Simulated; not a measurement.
CrNi2

The calculation's input:

```
crystal:
  lattice:
    - [-1.2210072878, 1.7596361785, 3.6615399972]
    - [1.2210072878, -1.7596361785, 3.6615399972]
    - [1.2210072878, 1.7596361785, -3.6615399972]
  atoms:
    - { symbol: Cr, position: [0.0, 0.0, 0.0] }
    - { symbol: Ni, position: [0.3338216065, 0.3338216065, 0.0] }
    - { symbol: Ni, position: [0.6661783935, 0.6661783935, 0.0] }
basis:
  ecutwfc: 420
kpoints:
  mp_grid: { grid: [20, 20, 20] }
hamiltonian:
  xc: pbesol
scf:
  occupations: { method: gaussian, width: 0.1 }
output:
  forces: true
  stress: true
  eigenvalues: true
  write_density: true
  write_potential: true
  elf: true
  volumetric_format: npy
relax:
  adjacent_minimum: "off"
  f_tol: 0.01
  max_steps: 60
  cell: { stress_tol: 0.1 }
```

Command:

```sh
dft run input.yaml --threads 1 --pin off --max-ram 2560MiB --backend cpu --events-out ev --progress --plain --runs-dir out
```

Below, planes, directions and counts refer to the conventional cell (a = 2.44 Å, b = 3.52 Å, c = 7.32 Å, α = 90.00°, β = 90.00°, γ = 90.00°).

Space group Immm; computed without spin polarisation.

All numbers below come from DFT PBEsol, scalar-relativistic, plane waves, PAW.

### What can the converged valence pseudo-density and electron localisation function tell about the bonding?

Ni–Ni (2.44 Å): ρ is about 0.36 e/Å³ halfway; the ELF is about 0.25 at the midpoint; no localised pair shows between them.
Cr–Cr (2.44 Å): the density is about 0.4 e/Å³ at the midpoint; the ELF is about 0.30 at the midpoint (no shared electron pair shows on this line).
Cr–Ni (2.44 Å): the density is about 0.38 e/Å³ at the midpoint; the ELF is about 0.30 at the midpoint (no localised pair shows between them).

### Does the calculation make it a metal, or give it a gap?

It has no gap at the Fermi level at this level of theory.

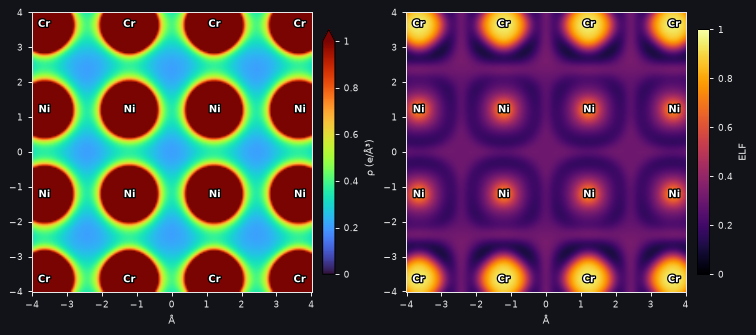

Computed valence pseudo-density and electron localisation function on the (010) plane of the conventional cell, in this order. 

In a PAW calculation such maps are meaningful between the atoms, not at the nuclei.

The PBEsol cell relaxation behind this (3 atoms in its input) took 3.9 min of wall time on one thread of Arm Neoverse V2, with a peak memory of 1.1 GiB. The host was shared, and the program was a development build.
